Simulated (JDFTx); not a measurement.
## NbAs: geometry relaxation (part 1 of 3)

System: NbAs (I4₁md, 4 atoms in the cell).
Method: Kohn-Sham DFT of a periodic cell, PBE, SPMS-PBE-1.0, no spin polarisation (JDFTx 1.7.0 (patched build)).

The structure derives from an entry of the Crystallography Open Database.

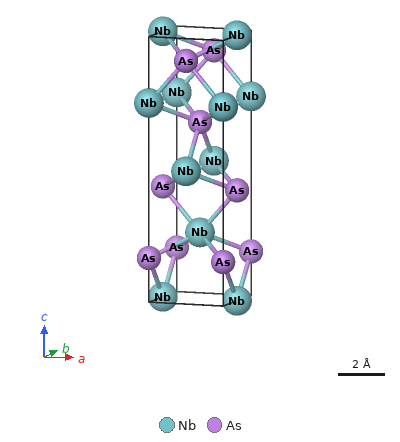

**Figure 1.** The structure as given in the input (ball-and-stick view of the cell 2 times as large as that of the calculation, set on its symmetry axes, seen slightly off an axis). An atom can appear more than once, as a periodic image. Near neighbours in the periodic cell (some may lie outside the picture): Nb has 6 As at 2.60 to 2.63 Å; As has 6 Nb at 2.60 to 2.63 Å.

The input:
```
lattice \
   -3.2613838322     3.2613838322     3.2613838322 \
    3.2613838322    -3.2613838322     3.2613838322 \
   11.0360005678    11.0360005678   -11.0360005678
coords-type Cartesian
ion Nb     0.0000000000     3.2613838322     0.0000000000 1
ion Nb     0.0000000000     0.0000000000    16.5540008517 1
ion As     0.0000000000     3.2613838322     9.1819524724 1
ion As     0.0000000000     0.0000000000     3.6639521885 1

ion-species pseudo/Nb.upf
ion-species pseudo/As.upf
elec-cutoff 40 320
elec-ex-corr gga-PBE
kpoint-folding 3 3 3
elec-smearing Fermi 0.0018374661
elec-n-bands 37
electronic-SCF nIterations 100 energyDiffThreshold 1e-09
electronic-minimize nIterations 30 energyDiffThreshold 1e-7
forces-output-coords Cartesian
lattice-minimize nIterations 40 energyDiffThreshold 1e-6

dump-name run.$VAR
dump End Ecomponents EigStats BandEigs Kpoints Forces Stress ElecDensity Dtot KEdensity
```

Machine: 1 thread of Intel Xeon (Granite Rapids), 32 GiB of memory available, shared host.

Run as:
```bash
jdftx -c 1 -i NbAs.in -o NbAs.out
```

What the program printed:
```
*************** JDFTx 1.7.0 (patched build) ***************

Input parsed successfully to the following command list (including defaults):
[... the input with its defaults ...]

---------- Setting up symmetries ----------

Non-trivial transmission matrix:
[   1   0   0  ]
[   0   1   0  ]
[   1   1   1  ]
with reduced lattice vectors:
[      0.000000      6.522768      3.261384  ]
[      6.522768      0.000000      3.261384  ]
[      0.000000      0.000000    -11.036001  ]

Found 16 point-group symmetries of the bravais lattice
Found 8 space-group symmetries with basis
Applied RMS atom displacement 9.82038e-16 bohrs to make symmetries exact.

---------- Initializing the Grid ----------
R =
[     -3.26138      3.26138      3.26138  ]
[      3.26138     -3.26138      3.26138  ]
[       11.036       11.036      -11.036  ]
unit cell volume = 469.543
G =
[ 4.03411e-17    0.96327   0.284668  ]
[    0.96327 4.03411e-17   0.284668  ]
[    0.96327    0.96327 7.16223e-19  ]
Minimum fftbox size, Smin = [  100  100  100  ]
Chosen fftbox size, S = [  100  100  100  ]

---------- Initializing tighter grid for wavefunction operations ----------
R =
[     -3.26138      3.26138      3.26138  ]
[      3.26138     -3.26138      3.26138  ]
[       11.036       11.036      -11.036  ]
unit cell volume = 469.543
G =
[ 4.03411e-17    0.96327   0.284668  ]
[    0.96327 4.03411e-17   0.284668  ]
[    0.96327    0.96327 7.16223e-19  ]
Minimum fftbox size, Smin = [  72  72  72  ]
Chosen fftbox size, S = [  72  72  72  ]

---------- Exchange Correlation functional ----------
Initalized PBE GGA exchange.
Initalized PBE GGA correlation.

---------- Setting up pseudopotentials ----------
Width of ionic core gaussian charges (only for fluid interactions / plotting) set to 0

Reading pseudopotential file 'pseudo/Nb.upf':
  'Nb' pseudopotential, 'PBE' functional
  Generated using ONCVPSP code by D. R. Hamann
  13 valence electrons, 4 orbitals, 6 projectors, 1001 radial grid points, with lMax = 2
    4S    l: 0   occupation:  2.0   eigenvalue: -2.145937
    4P    l: 1   occupation:  6.0   eigenvalue: -1.268628
    4D    l: 2   occupation:  4.0   eigenvalue: -0.111731
    5S    l: 0   occupation:  1.0   eigenvalue: -0.146340
  Core radius for overlap checks: 1.64 bohrs.

Reading pseudopotential file 'pseudo/As.upf':
  'As' pseudopotential, 'PBE' functional
  Generated using ONCVPSP code by D. R. Hamann
  15 valence electrons, 3 orbitals, 6 projectors, 1001 radial grid points, with lMax = 2
    3D    l: 2   occupation: 10.0   eigenvalue: -1.493697
    4S    l: 0   occupation:  2.0   eigenvalue: -0.532653
    4P    l: 1   occupation:  3.0   eigenvalue: -0.190913
  Core radius for overlap checks: 2.04 bohrs.

Initialized 2 species with 4 total atoms.

Folded 1 k-points by 3x3x3 to 27 k-points.

---------- Setting up k-points, bands, fillings ----------
Adding inversion symmetry to k-mesh for non-inversion-symmetric unit cell.
Reduced to 6 k-points under symmetry.
Computing the number of bands and number of electrons
Calculating initial fillings.
nElectrons:  56.000000   nBands: 37   nStates: 6

----- Setting up reduced wavefunction bases (one per k-point) -----
average nbasis = 5670.778 , ideal nbasis = 5673.611

---------- Setting up ewald sum ----------
Optimum gaussian width for ewald sums = 2.603280 bohr.
Real space sum over 1815 unit cells with max indices [  5  5  7  ]
Reciprocal space sum over 4913 terms with max indices [  8  8  8  ]

---------- Allocating electronic variables ----------
Initializing wave functions:  linear combination of atomic orbitals
Nb pseudo-atom occupations:   s ( 2 2 )  p ( 6 )  d ( 3 )
As pseudo-atom occupations:   s ( 2 )  p ( 3 )  d ( 10 )
	FillingsUpdate:  mu: +0.692189195  nElectrons: 56.000000
LCAOMinimize: Iter:   0  F: -296.7644721787918911  |grad|_K:  7.038e-03  alpha:  1.000e+00
	FillingsUpdate:  mu: +0.630222824  nElectrons: 56.000000
LCAOMinimize: Iter:   1  F: -296.8196362997147730  |grad|_K:  1.527e-03  alpha:  3.979e-01  linmin:  2.718e-01  cgtest: -1.159e+00
LCAOMinimize: 	Bad step direction: g.d > 0.
[... 10 lines of inner loops ...]
LCAOMinimize: Iter:   5  F: -296.8233771373747345  |grad|_K:  3.843e-06  alpha:  3.897e-01  linmin:  2.766e-04  cgtest: -9.946e-04
	FillingsUpdate:  mu: +0.641400637  nElectrons: 56.000000
LCAOMinimize: Iter:   6  F: -296.8233771820811739  |grad|_K:  3.807e-07  alpha:  6.637e-01  linmin: -5.314e-04  cgtest:  3.484e-03
LCAOMinimize: Converged (|Delta F|<1.000000e-06 for 2 iters).

--------- Lattice Minimization ---------

-------- Electronic minimization -----------
Will mix electronic density at each iteration.
	FillingsUpdate:  mu: +0.641400637  nElectrons: 56.000000
	FillingsUpdate:  mu: +0.630146071  nElectrons: 56.000000
SCF: Cycle:  0   F: -296.944532606028474   dF: -1.212e-01   |Residual|: 7.937e-02   |deigs|: 2.091e-02
	FillingsUpdate:  mu: +0.624856283  nElectrons: 56.000000
SCF: Cycle:  1   F: -296.949304045845054   dF: -4.771e-03   |Residual|: 4.279e-02   |deigs|: 8.856e-03
	FillingsUpdate:  mu: +0.621464459  nElectrons: 56.000000
SCF: Cycle:  2   F: -296.949993757950324   dF: -6.897e-04   |Residual|: 9.574e-03   |deigs|: 7.926e-03
	FillingsUpdate:  mu: +0.622524826  nElectrons: 56.000000
SCF: Cycle:  3   F: -296.950012785201807   dF: -1.903e-05   |Residual|: 4.411e-03   |deigs|: 1.564e-03
	FillingsUpdate:  mu: +0.621796952  nElectrons: 56.000000
SCF: Cycle:  4   F: -296.950035250304325   dF: -2.247e-05   |Residual|: 1.781e-03   |deigs|: 8.933e-04
	FillingsUpdate:  mu: +0.622041093  nElectrons: 56.000000
SCF: Cycle:  5   F: -296.950039748292568   dF: -4.498e-06   |Residual|: 3.559e-04   |deigs|: 3.480e-04
	FillingsUpdate:  mu: +0.622047446  nElectrons: 56.000000
SCF: Cycle:  6   F: -296.950039856120441   dF: -1.078e-07   |Residual|: 1.794e-04   |deigs|: 3.361e-05
	FillingsUpdate:  mu: +0.622035732  nElectrons: 56.000000
SCF: Cycle:  7   F: -296.950039909323266   dF: -5.320e-08   |Residual|: 4.532e-05   |deigs|: 1.773e-05
	FillingsUpdate:  mu: +0.622030223  nElectrons: 56.000000
SCF: Cycle:  8   F: -296.950039920302913   dF: -1.098e-08   |Residual|: 1.943e-05   |deigs|: 8.457e-06
	FillingsUpdate:  mu: +0.622030241  nElectrons: 56.000000
SCF: Cycle:  9   F: -296.950039924732437   dF: -4.430e-09   |Residual|: 8.378e-06   |deigs|: 6.128e-06
	FillingsUpdate:  mu: +0.622029695  nElectrons: 56.000000
SCF: Cycle: 10   F: -296.950039925694398   dF: -9.620e-10   |Residual|: 2.803e-06   |deigs|: 7.590e-06
	FillingsUpdate:  mu: +0.622029915  nElectrons: 56.000000
SCF: Cycle: 11   F: -296.950039926127886   dF: -4.335e-10   |Residual|: 1.806e-06   |deigs|: 7.144e-06
SCF: Converged (|Delta E|<1.000000e-09 for 2 iters).

Setting wave functions to eigenvectors of Hamiltonian
# Lattice vectors:
R =
[     -3.26138      3.26138      3.26138  ]
[      3.26138     -3.26138      3.26138  ]
[       11.036       11.036      -11.036  ]
unit cell volume = 469.543

# Strain tensor in Cartesian coordinates:
[            0            0            0  ]
[            0            0            0  ]
[            0            0            0  ]

# Stress tensor in Cartesian coordinates [Eh/a0^3]:
[ -0.000132378            0            0  ]
[            0 -0.000132378            0  ]
[            0            0 -0.000193085  ]

# Ionic positions in cartesian coordinates:
ion Nb   0.000000000000000   3.261383832199999  -0.000000000000000 1
ion Nb   0.000000000000000  -0.000000000000001  16.554000851700000 1
ion As   0.000000000000000   3.261383832199999   9.181952472399999 1
ion As  -0.000000000000000  -0.000000000000000   3.663952188500000 1

# Forces in Cartesian coordinates:
force Nb   0.000000000000000   0.000000000000000  -0.005928192079725 1
force Nb   0.000000000000000   0.000000000000000  -0.005928192079725 1
force As   0.000000000000000   0.000000000000000   0.005927631241907 1
force As   0.000000000000000  -0.000000000000000   0.005927631241907 1

# Energy components:
   Eewald =     -227.8550552590794496
       EH =       60.6945250756857249
     Eloc =     -177.4410857531345300
      Enl =      -70.4899163077239166
      Exc =      -67.7591389196621492
 Exc_core =       26.1926586315531118
       KE =      159.7082941744872358
-------------------------------------
     Etot =     -296.9497183578739623
       TS =        0.0003215682539086
-------------------------------------
        F =     -296.9500399261278858

LatticeMinimize: Iter:   0  F: -296.950039926127886  |grad|_K:  2.011e-02

#--- Lowdin population analysis ---
# oxidation-state Nb +0.091 +0.091
# oxidation-state As +0.004 +0.004

-------- Electronic minimization -----------
Will mix electronic density at each iteration.
	FillingsUpdate:  mu: +0.622029915  nElectrons: 56.000000
	FillingsUpdate:  mu: +0.619285545  nElectrons: 56.000000
SCF: Cycle:  0   F: -296.950402531484485   dF: -6.534e-05   |Residual|: 1.407e-03   |deigs|: 7.185e-05
	FillingsUpdate:  mu: +0.619359037  nElectrons: 56.000000
SCF: Cycle:  1   F: -296.950405390537981   dF: -2.859e-06   |Residual|: 5.575e-04   |deigs|: 1.348e-04
	FillingsUpdate:  mu: +0.619363109  nElectrons: 56.000000
SCF: Cycle:  2   F: -296.950405796407381   dF: -4.059e-07   |Residual|: 1.802e-04   |deigs|: 4.002e-05
	FillingsUpdate:  mu: +0.619359357  nElectrons: 56.000000
SCF: Cycle:  3   F: -296.950405849636354   dF: -5.323e-08   |Residual|: 5.498e-05   |deigs|: 1.824e-05
	FillingsUpdate:  mu: +0.619358531  nElectrons: 56.000000
SCF: Cycle:  4   F: -296.950405865116807   dF: -1.548e-08   |Residual|: 1.995e-05   |deigs|: 1.610e-05
	FillingsUpdate:  mu: +0.619357912  nElectrons: 56.000000
SCF: Cycle:  5   F: -296.950405870586224   dF: -5.469e-09   |Residual|: 1.125e-05   |deigs|: 6.679e-05
	FillingsUpdate:  mu: +0.619356649  nElectrons: 56.000000
SCF: Cycle:  6   F: -296.950405872415331   dF: -1.829e-09   |Residual|: 5.219e-06   |deigs|: 4.159e-05
	FillingsUpdate:  mu: +0.619357072  nElectrons: 56.000000
SCF: Cycle:  7   F: -296.950405873185275   dF: -7.699e-10   |Residual|: 3.243e-06   |deigs|: 3.943e-05
	FillingsUpdate:  mu: +0.619356633  nElectrons: 56.000000
SCF: Cycle:  8   F: -296.950405873481259   dF: -2.960e-10   |Residual|: 6.822e-07   |deigs|: 2.110e-05
SCF: Converged (|Delta E|<1.000000e-09 for 2 iters).

Setting wave functions to eigenvectors of Hamiltonian
# Lattice vectors:
R =
[     -3.26474      3.26474      3.26474  ]
[      3.26474     -3.26474      3.26474  ]
[      11.0526      11.0526     -11.0526  ]
unit cell volume = 471.216

# Strain tensor in Cartesian coordinates:
[   0.00102891            0            0  ]
[            0   0.00102891            0  ]
[            0            0   0.00150074  ]

# Stress tensor in Cartesian coordinates [Eh/a0^3]:
[ -0.000113783            0            0  ]
[            0 -0.000113783            0  ]
[            0            0 -0.000162532  ]

# Ionic positions in cartesian coordinates:
ion Nb   0.000000000000000   3.264739487689368  -0.005936807932170 1
ion Nb   0.000000000000000  -0.000000000000001  16.572907343057725 1
ion As   0.000000000000000   3.264739487689368   9.201669030338284 1
ion As  -0.000000000000000  -0.000000000000000   3.675387646674985 1

# Forces in Cartesian coordinates:
force Nb  -0.000000000000000   0.000000000000000  -0.004331443914706 1
force Nb  -0.000000000000000  -0.000000000000000  -0.004331443914706 1
force As  -0.000000000000000  -0.000000000000000   0.004324702985432 1
force As   0.000000000000000  -0.000000000000000   0.004324702985432 1

# Energy components:
   Eewald =     -227.5897601700820587
       EH =       60.8167130042989115
     Eloc =     -177.8171208244442312
      Enl =      -70.4928115407085585
      Exc =      -67.7521631735326366
 Exc_core =       26.1926586614604275
       KE =      159.6923940014874574
-------------------------------------
     Etot =     -296.9500900415206956
       TS =        0.0003158319605404
-------------------------------------
        F =     -296.9504058734812588

LatticeMinimize: Iter:   1  F: -296.950405873481259  |grad|_K:  1.635e-02  alpha:  1.000e+00  linmin: -2.519e-01

#--- Lowdin population analysis ---
# oxidation-state Nb +0.094 +0.094
# oxidation-state As +0.001 +0.001

-------- Electronic minimization -----------
Will mix electronic density at each iteration.
	FillingsUpdate:  mu: +0.619356633  nElectrons: 56.000000
	FillingsUpdate:  mu: +0.609517584  nElectrons: 56.000000
SCF: Cycle:  0   F: -296.951091645367057   dF: -4.878e-04   |Residual|: 3.802e-03   |deigs|: 1.190e-04
	FillingsUpdate:  mu: +0.609813387  nElectrons: 56.000000
SCF: Cycle:  1   F: -296.951113486471741   dF: -2.184e-05   |Residual|: 1.429e-03   |deigs|: 4.008e-04
	FillingsUpdate:  mu: +0.609827273  nElectrons: 56.000000
SCF: Cycle:  2   F: -296.951115904546327   dF: -2.418e-06   |Residual|: 4.875e-04   |deigs|: 1.054e-04
	FillingsUpdate:  mu: +0.609817638  nElectrons: 56.000000
SCF: Cycle:  3   F: -296.951116281418820   dF: -3.769e-07   |Residual|: 1.474e-04   |deigs|: 3.685e-05
	FillingsUpdate:  mu: +0.609814229  nElectrons: 56.000000
SCF: Cycle:  4   F: -296.951116374488720   dF: -9.307e-08   |Residual|: 4.841e-05   |deigs|: 7.235e-06
	FillingsUpdate:  mu: +0.609812422  nElectrons: 56.000000
SCF: Cycle:  5   F: -296.951116409490055   dF: -3.500e-08   |Residual|: 3.031e-05   |deigs|: 2.223e-05
	FillingsUpdate:  mu: +0.609808086  nElectrons: 56.000000
SCF: Cycle:  6   F: -296.951116421006020   dF: -1.152e-08   |Residual|: 1.484e-05   |deigs|: 1.413e-05
	FillingsUpdate:  mu: +0.609809834  nElectrons: 56.000000
SCF: Cycle:  7   F: -296.951116426397618   dF: -5.392e-09   |Residual|: 1.137e-05   |deigs|: 2.011e-05
	FillingsUpdate:  mu: +0.609809006  nElectrons: 56.000000
SCF: Cycle:  8   F: -296.951116427801537   dF: -1.404e-09   |Residual|: 6.687e-06   |deigs|: 9.908e-06
	FillingsUpdate:  mu: +0.609808219  nElectrons: 56.000000
SCF: Cycle:  9   F: -296.951116428392538   dF: -5.910e-10   |Residual|: 2.334e-06   |deigs|: 9.790e-06
	FillingsUpdate:  mu: +0.609808018  nElectrons: 56.000000
SCF: Cycle: 10   F: -296.951116428576995   dF: -1.845e-10   |Residual|: 1.169e-06   |deigs|: 6.453e-06
SCF: Converged (|Delta E|<1.000000e-09 for 2 iters).

Setting wave functions to eigenvectors of Hamiltonian
# Lattice vectors:
R =
[     -3.27733      3.27733      3.27733  ]
[      3.27733     -3.27733      3.27733  ]
[      11.1113      11.1113     -11.1113  ]
unit cell volume = 477.381

# Strain tensor in Cartesian coordinates:
[   0.00488814            0            0  ]
[            0   0.00488814            0  ]
[            0            0   0.00682469  ]

# Stress tensor in Cartesian coordinates [Eh/a0^3]:
[ -4.42788e-05            0            0  ]
[            0 -4.42788e-05            0  ]
[            0            0 -6.86422e-05  ]
```

Timing: the PBE cell relaxation behind this (4 atoms in its input) took 5.8 min of wall time on one thread of Intel Xeon 6975P-C (Granite Rapids). The machine was shared with other jobs, which can slow a run.
